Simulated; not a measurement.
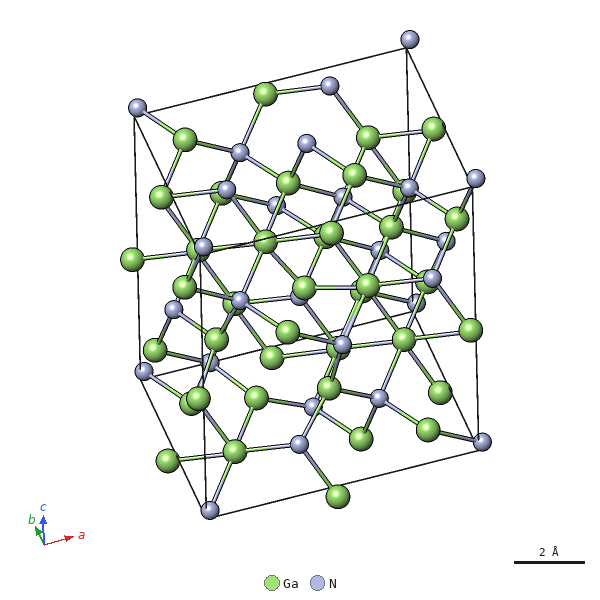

This ball-and-stick model is shown from a general direction. The wireframe shows the supercell. The host is GaN, in a cell of 48 sites, and the cell carries a charge of +2.

**How does this supercell depart from the perfect host?**

A nitrogen vacancy. Around the empty site lie four Ga at about 2.2 Å.

Theory: DFT PBE, scalar-relativistic, plane waves, PAW. Numerical settings: a kinetic-energy cutoff of 420 eV, the zone sampled with 3×3×3 points, Gaussian smearing of 0.01 eV, collinear spins.

**Does the cell have a net magnetic moment?**

Yes, a net moment of 0.9 μB per cell in this solution.

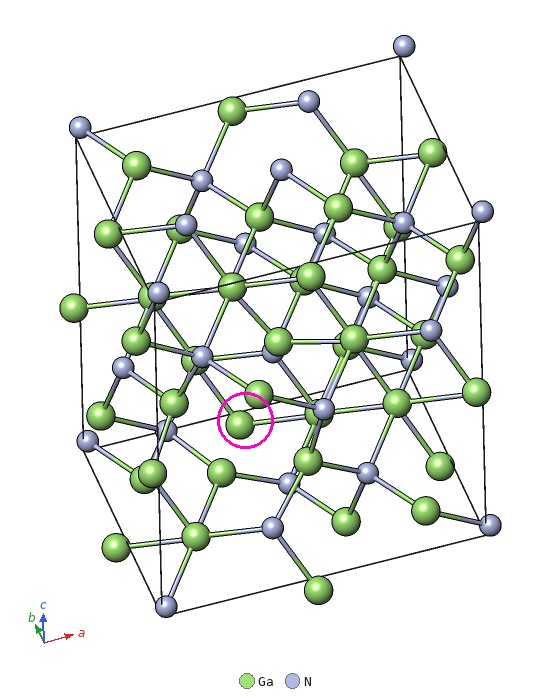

The same cell with a ring at the defect's site.

The atoms were relaxed in the host's cell with DFT PBE, scalar-relativistic, plane waves, PAW.

The PBE relaxation behind this (47 atoms in its input) took 6.7 min of wall time on 4 threads of Intel Xeon Platinum 8259CL (Skylake/Cascade Lake), with a peak memory of 3.7 GiB. The machine was shared, and the program was a development build.
